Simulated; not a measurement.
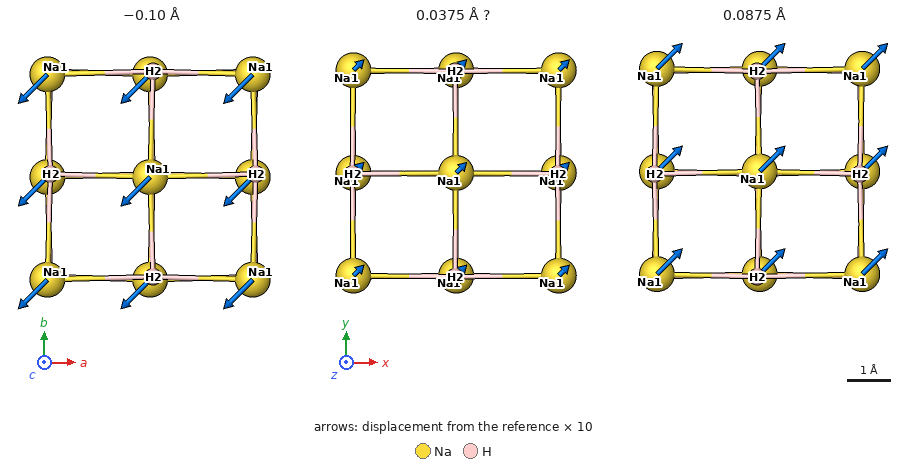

Energy scan for solid NaH (Fm-3m), in which the whole Na sublattice is shifted rigidly, along Cartesian [1 1 0], all else fixed. Style: ball-and-stick. Shown: the conventional cell (4 times the calculation's cell), along the c axis. Blue arrows: displacements from the reference. Lengths and directions refer to the drawn axes.

These are results of DFT r2SCAN, scalar-relativistic, plane waves, PAW, not measurements. (plane-wave cutoff 500 eV; k-point mesh 8 × 8 × 8; occupations gaussian; smearing width 0.05 eV; no spin polarisation). Energies (free energies at the smearing named) are counted from the cell as listed in its source, which wasn't relaxed.

| displacement (Å) | E − E(ref) (meV/cell) |
| --- | --- |
| −0.1000 | 4.24 |
| −0.0500 | 1.06 |
| 0.0000 | 0.00 |
| 0.0125 | 0.07 |
| 0.0250 | 0.26 |
| 0.0375 | ? |
| 0.0625 | 1.65 |
| 0.0750 | 2.38 |
| 0.0875 | 3.24 |

Fill in the missing row.

Answer. A straight line between the two neighbours gives 0.72 meV/cell. A cubic through the four nearest rows (0.0125, 0.0250, 0.0625, 0.0750) gives, with Lagrange weights, (−0.3000)(0.07) + (1.0000)(0.26) + (0.5000)(1.65) + (−0.2000)(2.38) = 0.59 meV/cell. The calculation gives 0.59 meV/cell, so the cubic is right to the digits shown and the straight line 0.13 meV/cell too high, as the curve bends upwards here.

The whole profile:

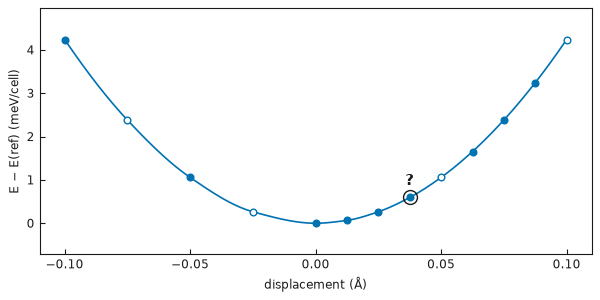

Time and hardware: 9 of the runs behind this (r2SCAN single point; inputs of 2 atoms) took 0.95 to 2.9 s of wall time each (median 2.7 s), on one thread (processor not recorded). The program was a development build.
